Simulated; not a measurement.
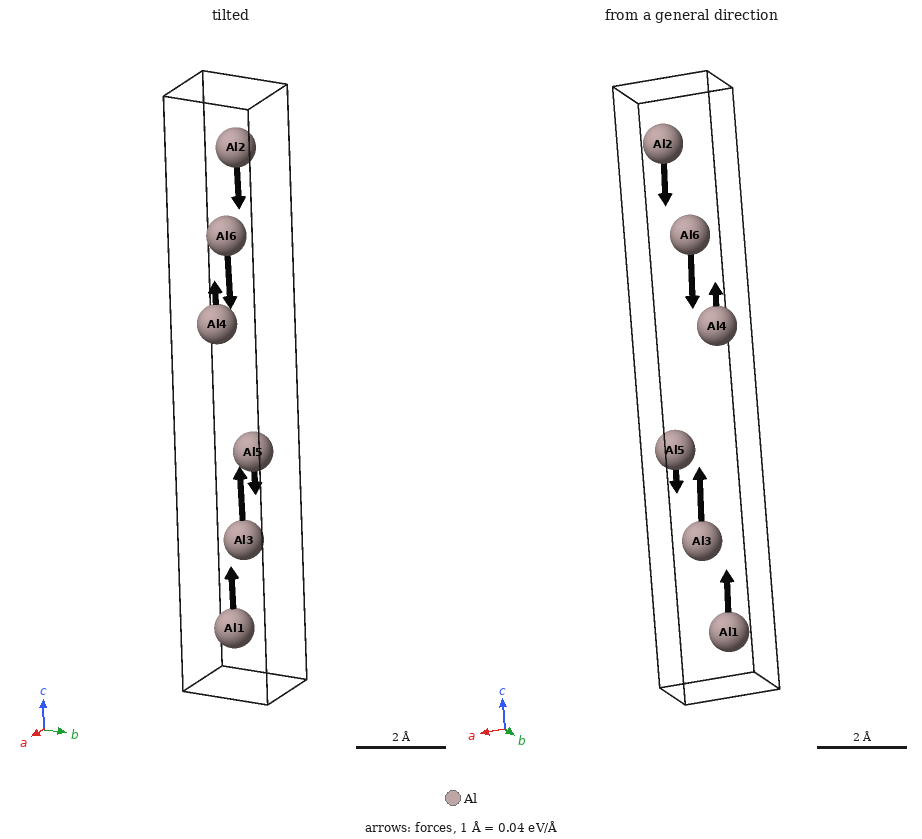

An orthographic spheres-only view of the structure, slightly off an axis and from a general direction. The wireframe shows the cell (the run's own, in a reduced setting). The arrows are the computed forces on the atoms.

System: Al. Electronic-structure method: unnamed code, DFT PBEsol, scalar-relativistic, plane waves, PAW. Parameters: 420 eV cutoff, k-points about 0.13 Å⁻¹ apart, Gaussian smearing of 0.15 eV, no spin polarisation.

### Judging by the arrows, is the geometry relaxed?

No. The atoms still feel forces of up to about 0.051 eV/Å, above a usual threshold of 0.01 to 0.03 eV/Å.

### Find the atom with the largest force.

Al3 and Al6, about 0.051 eV/Å.

The structure was taken from a structure as deposited in the Crystallography Open Database. The cell was then strained or its atoms displaced on purpose. It was run through an electronic-structure code as a DFT input.

The PBEsol single point behind this (6 atoms in its input) took 6.3 s of wall time on 2 threads of AMD EPYC 9R45 (Zen 5), with a peak memory of 0.77 GiB. The host was shared, so the time is rough. The program was a development build.
